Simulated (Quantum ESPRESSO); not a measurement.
Run report: AlAs, geometry relaxation (part 2 of 2)

Continued. System: AlAs (I-4m2, 2 atoms in the cell). Method: Kohn-Sham DFT of a periodic cell, PBE, SSSP 1.3 efficiency PBE, no spin polarisation (Quantum ESPRESSO 7.5); cutoff 748.31 eV, 8×8×8 k-mesh, fermi-dirac of 0.05 eV. The structure derives from an entry of the Crystallography Open Database.

Geometry of the input (Å; fractional positions):
```
0.0000  2.8304  2.8304
2.7172  0.0000  2.8304
2.7172  2.8304  0.0000
As 0.7500  0.7500  0.7500
Al 0.0000  0.0000  0.0000
```

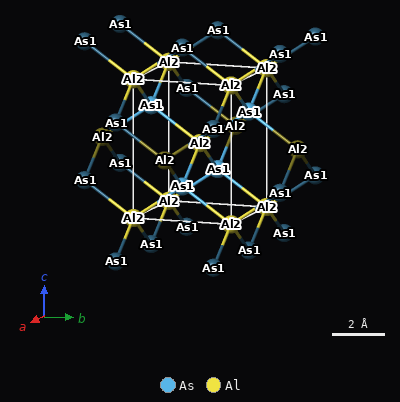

The structure as given in the input (ball-and-stick view of the cell 2 times as large as that of the calculation, set on its symmetry axes, seen slightly off an axis; neighbours outside the cell are drawn fainter; atoms are numbered from 1 in the order of the input). An atom can appear more than once, as a periodic image.

Output, continued
```
          k =-0.3683-0.3536 0.3536 (  2024 PWs)   bands (ev):

    -5.3103  -0.4836   4.2539   4.5853   7.5263   9.8012  10.1963  13.1733
    16.6018

          k = 0.1841 0.0000 0.0000 (  2024 PWs)   bands (ev):

    -6.6015   4.0092   4.6543   4.6543   8.8709   9.0887  10.5144  10.5144
    13.1592

          k = 0.2762 0.0884-0.0884 (  2026 PWs)   bands (ev):

    -6.2366   2.3658   4.2248   4.4209   8.6065   9.5977  11.0684  11.1597
    13.2478

          k = 0.3683 0.1768-0.1768 (  2025 PWs)   bands (ev):

    -5.6766   0.6894   3.9677   4.0263   8.3229  10.1264  10.8739  11.4515
    14.7217

          k =-0.2762-0.4419 0.4419 (  2027 PWs)   bands (ev):

    -5.2341  -0.2878   3.6750   3.9625   8.1631  10.0225  10.4920  13.0830
    14.9069

          k =-0.1841-0.3536 0.3536 (  2020 PWs)   bands (ev):

    -5.3658  -0.0336   3.5255   4.2035   8.2969  10.0834  10.3303  13.5913
    14.6712

          k =-0.0921-0.2652 0.2652 (  2021 PWs)   bands (ev):

    -5.9135   1.2502   3.6726   4.6122   8.6768  10.3347  10.3363  12.0296
    12.9086

          k = 0.0000-0.1768 0.1768 (  2015 PWs)   bands (ev):

    -6.4167   2.8152   4.2804   4.9903   8.9070   9.9480  10.0522  11.1443
    12.6021

          k = 0.3683 0.0000 0.0000 (  2004 PWs)   bands (ev):

    -5.9674   2.1549   3.7282   3.7282   7.7242   9.1416  12.3080  12.3080
    13.2701

          k = 0.4604 0.0884-0.0884 (  2013 PWs)   bands (ev):

    -5.4853   1.0407   3.1861   3.4264   7.6467   8.9437  12.2313  12.6383
    15.4329

          k =-0.1841-0.5303 0.5303 (  2028 PWs)   bands (ev):

    -5.0237   0.1283   2.5086   3.4091   7.6613  10.2781  11.9346  12.2210
    16.0912

          k =-0.0921-0.4419 0.4419 (  2014 PWs)   bands (ev):

    -4.9888   0.0548   2.1227   3.6783   7.9318  11.3803  11.8176  12.8057
    14.1592

          k = 0.0000-0.3536 0.3536 (  2007 PWs)   bands (ev):

    -5.4181   0.6816   2.4112   4.1556   8.5227  11.2770  11.2943  11.9392
    12.9374

          k = 0.5524-0.0000 0.0000 (  1996 PWs)   bands (ev):

    -5.1166   0.5976   3.0576   3.0576   6.8438   7.7795  14.3727  14.3727
    15.7861

          k =-0.0921-0.6187 0.6187 (  2012 PWs)   bands (ev):

    -4.7618   0.1008   2.4141   2.9774   6.9345   8.1289  14.4003  14.4631
    16.7177

          k =-0.0000-0.5303 0.5303 (  2015 PWs)   bands (ev):

    -4.7060   0.0894   1.7011   3.2036   7.2771   9.9978  13.6065  13.9234
    14.4434

          k =-0.7366 0.0000 0.0000 (  2012 PWs)   bands (ev):

    -4.6311  -0.1193   2.8213   2.8213   6.4882   7.2903  15.9209  15.9209
    17.7380

          k = 0.0000 0.1768 0.0000 (  2023 PWs)   bands (ev):

    -6.6172   3.8602   4.7254   4.8652   8.9910   9.0501  10.3337  10.6093
    12.4836

          k = 0.0921 0.2652-0.0884 (  2017 PWs)   bands (ev):

    -6.2660   2.3415   4.3246   4.4710   8.7597   9.6171  10.8698  11.1792
    12.9040

          k = 0.1841 0.3536-0.1768 (  2024 PWs)   bands (ev):

    -5.7112   0.7100   3.8242   4.2212   8.4862   9.8052  11.1223  11.7168
    14.6233

          k =-0.4604-0.2652 0.4419 (  2022 PWs)   bands (ev):

    -5.2527  -0.2835   3.4214   4.2346   8.3580   9.6801  10.7769  13.4003
    14.9943

          k =-0.3683-0.1768 0.3536 (  2030 PWs)   bands (ev):

    -5.3536  -0.0728   3.2786   4.4715   8.4693   9.8590  10.5782  13.3622
    14.5636

          k =-0.2762-0.0884 0.2652 (  2018 PWs)   bands (ev):

    -5.8917   1.1924   3.4678   4.8433   8.7850  10.1909  10.4661  11.8917
    13.0213

          k =-0.1841 0.0000 0.1768 (  2022 PWs)   bands (ev):

    -6.4026   2.7854   4.1068   5.1597   8.9787   9.7172  10.0796  11.1901
    12.8907

          k = 0.3683 0.1768 0.0000 (  2018 PWs)   bands (ev):

    -5.8090   1.4597   3.1181   4.2912   8.7447   9.6473  10.6658  12.0775
    13.7253

          k =-0.2762-0.4419 0.6187 (  2029 PWs)   bands (ev):

    -5.2785   0.3673   2.5598   3.9150   8.8483   9.8161  10.9245  12.4035
    15.0585

          k =-0.1841-0.3536 0.5303 (  2019 PWs)   bands (ev):

    -5.0224  -0.1354   2.5015   3.6537   8.8871   9.4792  12.2143  12.9535
    13.8110

          k =-0.0921-0.2652 0.4419 (  2020 PWs)   bands (ev):

    -5.3249   0.3999   2.7351   3.7674   9.0031   9.6171  11.2742  12.4307
    14.8674

          k = 0.0000-0.1768 0.3536 (  2015 PWs)   bands (ev):

    -5.8591   1.4595   3.3533   4.1711   8.9633   9.6823  10.4775  12.1327
    13.6532

          k =-0.1841-0.5303 0.7071 (  2014 PWs)   bands (ev):

    -5.0438   0.4479   2.4605   3.1031   7.8811   8.7903  11.9017  14.3873
    15.8348

          k =-0.0921-0.4419 0.6187 (  2019 PWs)   bands (ev):

    -4.7628   0.1113   1.9129   2.8808   8.2605  10.1810  11.4393  13.6995
    14.7577

          k =-0.0000-0.3536 0.5303 (  2015 PWs)   bands (ev):

    -4.9057   0.2068   1.8782   3.1764   8.7306  10.6397  11.5315  12.8602
    14.2702

          k =-0.7366 0.1768-0.0000 (  2024 PWs)   bands (ev):

    -4.6343   0.0092   2.3206   2.5061   7.5295   8.4089  13.6026  14.4282
    16.2560

          k = 0.0000 0.3536 0.0000 (  2013 PWs)   bands (ev):

    -6.0255   1.9654   3.9060   3.9814   7.9253   9.1301  12.0135  12.5702
    12.8275

          k = 0.0921 0.4419-0.0884 (  2020 PWs)   bands (ev):

    -5.5614   0.9175   3.2469   3.6788   7.8464   9.1784  11.9638  12.8913
    15.1335

          k =-0.5524-0.1768 0.5303 (  2018 PWs)   bands (ev):

    -5.0877   0.0719   2.3875   3.6848   7.9088  10.6706  11.7086  12.5568
    15.7523

          k =-0.4604-0.0884 0.4419 (  2030 PWs)   bands (ev):

    -5.0014  -0.0178   1.9254   3.9629   8.2471  11.1808  12.0683  13.0821
    14.0375

          k =-0.3683 0.0000 0.3536 (  2027 PWs)   bands (ev):

    -5.3949   0.5897   2.2040   4.4264   8.8502  10.9534  11.4838  11.7439
    13.0821

          k = 0.1841 0.3536 0.0000 (  2016 PWs)   bands (ev):

    -5.8504   1.4010   3.2202   4.3093   9.0298   9.9044  10.7071  11.7371
    13.5771

          k =-0.4604-0.2652 0.6187 (  2016 PWs)   bands (ev):

    -5.3212   0.3421   2.5764   3.8958   9.2027  10.0498  11.3936  12.0819
    14.6571

          k =-0.3683-0.1768 0.5303 (  2022 PWs)   bands (ev):

    -5.0441  -0.1640   2.3974   3.7095   9.2471   9.7981  11.9198  13.2996
    14.1537

          k =-0.1841-0.3536 0.7071 (  2039 PWs)   bands (ev):

    -4.8891   0.1663   1.6879   3.4143   8.9720  10.3671  11.1420  13.3950
    14.3537

          k =-0.0921-0.2652 0.6187 (  2029 PWs)   bands (ev):

    -4.8105   0.0123   1.9394   3.0464   8.5154  10.4986  11.2458  13.2452
    14.9355

          k =-0.0000-0.1768 0.5303 (  2033 PWs)   bands (ev):

    -5.1294   0.3111   2.7259   3.1467   8.1149   9.1162  11.5951  14.6561
    15.5137

          k =-0.7366 0.3536 0.0000 (  2026 PWs)   bands (ev):

    -4.6663   0.0865   1.9551   2.3126   9.4602  10.8557  10.9868  11.3472
    16.4459

          k = 0.0000 0.5303 0.0000 (  2038 PWs)   bands (ev):

    -5.2258   0.3470   3.3107   3.3430   7.0425   8.0498  14.0011  14.8287
    15.3732

          k =-0.6445-0.0884 0.6187 (  2039 PWs)   bands (ev):

    -4.8741  -0.1349   2.5813   3.2622   7.1824   8.5356  14.0298  14.9117
    16.3274

          k =-0.5524 0.0000 0.5303 (  2030 PWs)   bands (ev):

    -4.7750  -0.0891   1.6914   3.4942   7.5808  10.5066  13.3803  14.0460
    14.2604

          k =-0.5524-0.1768 0.7071 (  2019 PWs)   bands (ev):

    -5.1320   0.2866   2.6264   3.1755   8.2201   9.2158  12.3351  13.9534
    15.4958

          k =-0.4604-0.0884 0.6187 (  2030 PWs)   bands (ev):

    -4.8313  -0.0092   1.8979   2.9857   8.7206  10.7449  11.8901  13.9084
    14.3508

          k =-0.3683 0.0000 0.5303 (  2025 PWs)   bands (ev):

    -4.9288   0.1233   1.7320   3.3089   9.2325  11.0123  11.7579  13.4084
    13.8502

          k =-0.7366 0.5303 0.0000 (  2042 PWs)   bands (ev):

    -4.7303  -0.2217   2.5593   2.6912   7.7900   8.8076  13.2216  13.9705
    16.6049

          k = 0.0000-0.7071 0.0000 (  2036 PWs)   bands (ev):

    -4.7653  -0.3934   3.1069   3.1125   6.6923   7.6792  15.5634  16.3298
    17.2495

          k = 0.1841-0.7071-0.0000 (  2042 PWs)   bands (ev):

    -4.7423  -0.2184   2.4982   2.6452   7.9083   8.9163  14.1275  14.7878
    15.7202

          k = 0.3683-0.7071 0.0000 (  2040 PWs)   bands (ev):

    -4.7189   0.0181   1.9269   2.2983   9.8957  11.4545  11.5524  11.7163
    15.7586

     the Fermi energy is     5.9475 ev

!    total energy              =     -57.76832065 Ry
     estimated scf accuracy    <          1.5E-10 Ry
     smearing contrib. (-TS)   =      -0.00000001 Ry
     internal energy E=F+TS    =     -57.76832064 Ry

     The total energy is F=E-TS. E is the sum of the following terms:
     one-electron contribution =       4.28747573 Ry
     hartree contribution      =       1.55908968 Ry
     xc contribution           =     -11.87346707 Ry
     ewald contribution        =     -17.05560797 Ry
     one-center paw contrib.   =     -34.68581101 Ry

     convergence has been achieved in   8 iterations

     Forces acting on atoms (cartesian axes, Ry/au):

     atom    1 type  1   force =     0.00000000    0.00000000   -0.00000000
     atom    2 type  2   force =     0.00000000    0.00000000   -0.00000000

     Total force =     0.000000     Total SCF correction =     0.000000

     Computing stress (Cartesian axis) and pressure

          total   stress  (Ry/bohr**3)                   (kbar)     P=       62.00
   0.00050885  -0.00000000   0.00000000           74.85       -0.00        0.00
   0.00000000   0.00037775   0.00000000            0.00       55.57        0.00
   0.00000000   0.00000000   0.00037775            0.00        0.00       55.57

     BFGS Geometry Optimization
     Energy error            =      2.0E-54 Ry
     Gradient error          =      5.9E-28 Ry/Bohr

     bfgs converged in   1 scf cycles and   0 bfgs steps
     (criteria: energy <  1.0E-05 Ry, force <  4.0E-04 Ry/Bohr)

     End of BFGS Geometry Optimization

     Final energy             =     -57.7683206456 Ry
Begin final coordinates

ATOMIC_POSITIONS (bohr)
As               7.7021003853        8.0230212347        8.0230212347
Al               0.0000000000        0.0000000000        0.0000000000
End final coordinates

=------------------------------------------------------------------------------=
   JOB DONE.
=------------------------------------------------------------------------------=
```

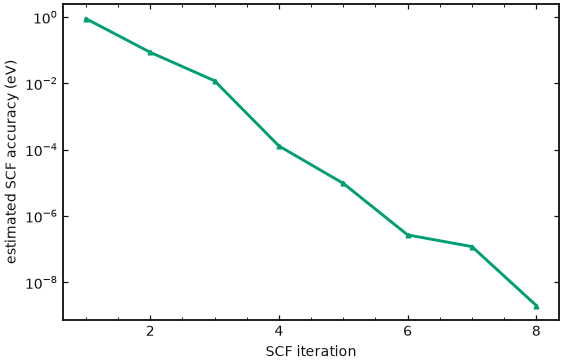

Convergence of the self-consistent field: estimated SCF accuracy against the iteration. The field takes 8 iterations in all.

Results in brief

```csv
quantity,value
outcome,converged
space group (tolerance 0.01 Å),I-4m2 (119)
electrons treated,8
free energy,−785.9780 eV
Fermi energy,5.948 eV
gap on the k-point mesh,1.09 eV
pressure,6.20 GPa
final volume,43.54 Å³
largest force (length of the vector),under 0.001 eV/Å
wall time,18 s
peak memory,0.22 GiB
```

The cell is under a pressure of 6.2 GPa at this level, so it is not at its volume of zero pressure.

Hardware used: one thread of Arm Neoverse V2. The host was shared with other jobs.
